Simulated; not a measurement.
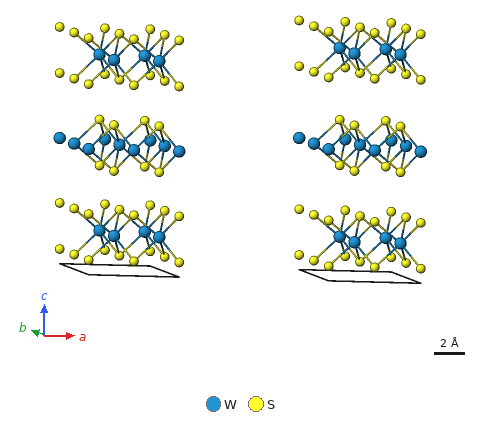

Two geometries of crystalline WS2 (set up in P3m1), drawn at one scale. One is the start of a relaxation, the other its converged end. The picture is a ball-and-stick view of the 2 × 2 repeat of the cell, outlined in the plane, without the vacuum, seen slightly off an axis.

These are results of Kohn-Sham DFT of a periodic cell, PBEsol with D4, built-in PAW, not measurements. Set-up: plane-wave cutoff 420 eV; k-point mesh 10 × 10 × 1; occupations fermi-dirac; smearing width 0.05 eV; no spin polarisation; cell and atoms relaxed; force threshold 0.01 eV/Å; at most 40 steps.

**Which one is relaxed?**

The left one is the relaxed one. The run lets cell and atoms move. The atom that moves furthest relative to the cell and the layer's centre is an S atom (0.45 Å along the normal (−c)). By element the largest moves are S 0.45 Å, W 0.44 Å. In the plane the drawn cell goes a 6.366 → 6.256 Å (−1.7 %), b 6.366 → 6.256 Å (−1.7 %). Near-neighbour distances that change, for instance: W–W 3.183 → 3.128 Å, S–W 2.410 → 2.394 Å. Within 0.06 Å the space group is P-6m2 at the start and P-6m2 at the end; at a tighter tolerance it can be lower. After 3 accepted moves (5 points after the start) the energy has fallen by 0.174 eV per cell of the calculation. The largest force component goes from 0.17 to 0.0013 eV/Å. The line search rejected the trial step at point 1 of the run, counted from 0. The SCF was repeated once at an unchanged geometry on a basis and grid sized afresh for the cell, which shifted the energy by 2.0 meV per cell of the calculation at most. At step 1 the optimiser overshot: the energy rose above the start, and later steps came back.

A run of the PBEsol+D4 cell relaxation behind this (9 atoms in its input) took 57 s of wall time on 4 threads of Arm Neoverse N1, with a peak memory of 0.67 GiB. Command: `dft run input.yaml --threads 4 --pin off --max-ram 11264MiB --backend cpu --events-out ev --progress --plain --runs-dir out`. The host was shared, and the program was a development build.
